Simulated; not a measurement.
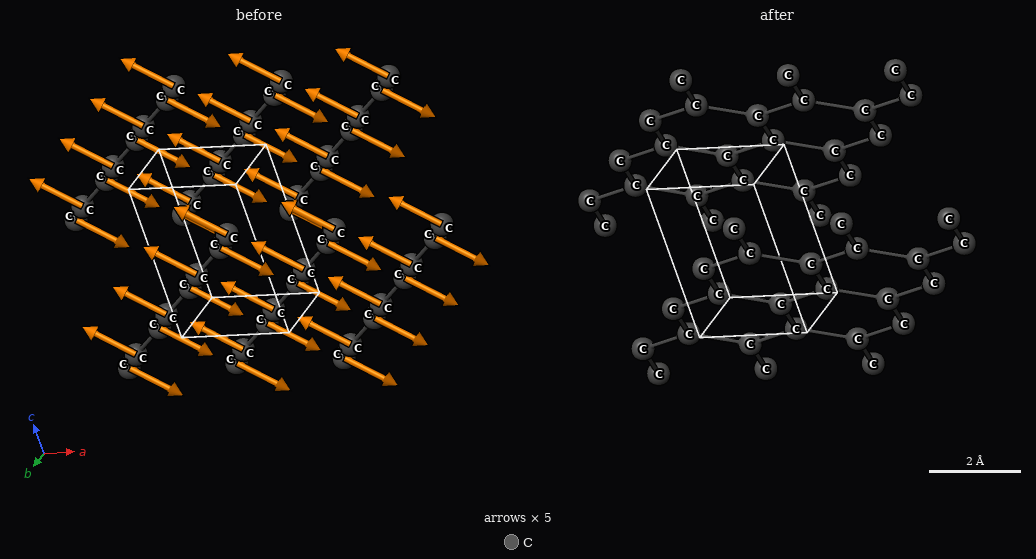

The structure of a crystal of C (set up in P-1) before (left) and after (right) a relaxation, at one scale. The orange arrows give the displacements, 5 times their true length.

The picture is a ball-and-stick view of the cell of the calculation, reduced to other axes, repeated 3 × 4 × 2 with one cell outlined, seen from a free direction. Lengths and directions refer to the drawn axes.

Case: all atoms moved at random, sigma 0.4 Å for each component, cell strained at random, sigma 0.01; relaxed back.

Computed with DFT LDA, scalar-relativistic, plane waves, PAW.

Input file:
```yaml
crystal:
  lattice:
    - [1.2340257742, 0.7073000252, 3.2902288568]
    - [-1.2280929087, 0.691979821, 3.2913057702]
    - [-0.0103012533, -1.4155018856, 3.2942306576]
  atoms:
    - { symbol: C, position: [0.1969607982, 0.0366801627, 0.2321789326] }
    - { symbol: C, position: [0.8030392018, 0.9633198373, 0.7678210674] }
basis:
  ecutwfc: 420
kpoints:
  mp_grid: { grid: [12, 12, 12] }
hamiltonian:
  xc: lda
scf:
  occupations: { method: gaussian, width: 0.05 }
output:
  forces: true
  stress: true
  eigenvalues: true
relax:
  adjacent_minimum: "off"
  f_tol: 0.01
  max_steps: 80
```

Command:
```bash
dft run input.yaml --threads 2 --pin off --max-ram 5120MiB --backend cpu --events-out ev --progress --plain --runs-dir out
```

Question: What changed between the two?

Answer: The largest moves, 0.28 Å, are those of C1 and C2. C1 goes along [−3 −1 1]. The cell doesn't change. Among the contacts that change: C1–C2 1.927 → 1.413 Å, C1–C2 (another image) 1.181 → 1.412 Å, C1–C2 (another image) 1.353 → 1.423 Å. New near contacts form: C1–C2 (1.93 → 1.41 Å). Among the angles between lasting bonds that change: C2–C1–C2 152.2° → 120.4°. The space group, which depends on the tolerance, stays P-1 (No. 2). After 4 geometry steps the energy has fallen by 3.659 eV per cell of the calculation. The largest force component goes from 11 to 0.00031 eV/Å.

Cost: the LDA relaxation behind this (2 atoms in its input) needed 31 s of wall time on 2 threads of Intel Xeon Platinum 8259CL (Skylake/Cascade Lake), with a peak memory of 0.49 GiB. The host was shared, so the time is rough. The program was a development build.
